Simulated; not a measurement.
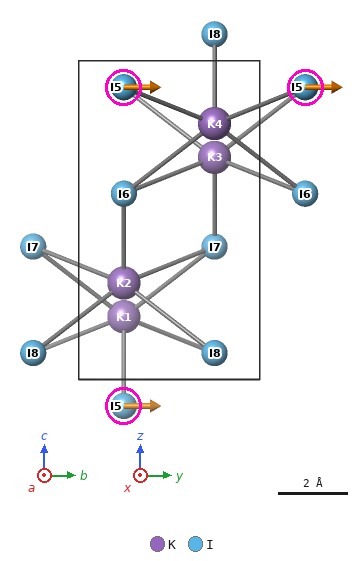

Energy scan for solid KI (Pnma), in which I5 (one in each cell of 8 atoms) is moved along Cartesian [0 1 0], all else fixed. The picture shows the reference cell. The orange arrows give the direction of positive displacement. The ringed atoms are those of the scanned coordinate. The picture is a ball-and-stick view of the cell of the calculation, seen along the a axis.

Level of theory: DFT PBE, scalar-relativistic, plane waves, PAW. Set-up: plane-wave cutoff 420 eV; k-point mesh 4 × 4 × 4; occupations gaussian; smearing width 0.05 eV; no spin polarisation. Energies (free energies at the smearing named) are counted from the cell as listed in its source, which wasn't relaxed.

The input:
```yaml
crystal:
  lattice:
    - [6.42, 0.0, 0.0]
    - [0.0, 5.29, 0.0]
    - [0.0, 0.0, 9.3]
  atoms:
    - { symbol: K, position: [0.035, 0.25, 0.197] }
    - { symbol: K, position: [0.535, 0.25, 0.303] }
    - { symbol: K, position: [0.465, 0.75, 0.697] }
    - { symbol: K, position: [0.965, 0.75, 0.803] }
    - { symbol: I, position: [0.25, 0.25, 0.917] }
    - { symbol: I, position: [0.75, 0.25, 0.583] }
    - { symbol: I, position: [0.25, 0.75, 0.417] }
    - { symbol: I, position: [0.75, 0.75, 0.083] }
basis:
  ecutwfc: 420
kpoints:
  mp_grid: { grid: [4, 4, 4] }
hamiltonian:
  xc: pbe
scf:
  occupations: { method: gaussian, width: 0.05 }
output:
  forces: true
  stress: true
  eigenvalues: true
```

Predict the energy profile (the displacement: −0.10, −0.06, 0.00, 0.04, 0.08 Å).

Answer.
```
displacement (Å)  ΔE (meV/cell)
           −0.10           7.39
           −0.06           2.65
            0.00           0.00
            0.04           1.18
            0.08           4.72
```

Of the computed points the lowest is at the displacement 0.00 Å, 0.00 meV/cell. A fit over the points gives a curvature at zero of about 1.5 eV/Å². The distortion takes the space group from Pnma to P1.

As a plot:

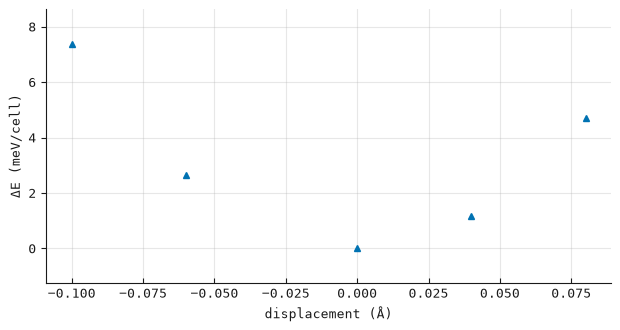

Cost: 5 of the runs behind this (PBE single point; inputs of 8 atoms) took 32 to 54 s of wall time each (median 53 s), on 2 threads (processor not recorded). The program was a development build.
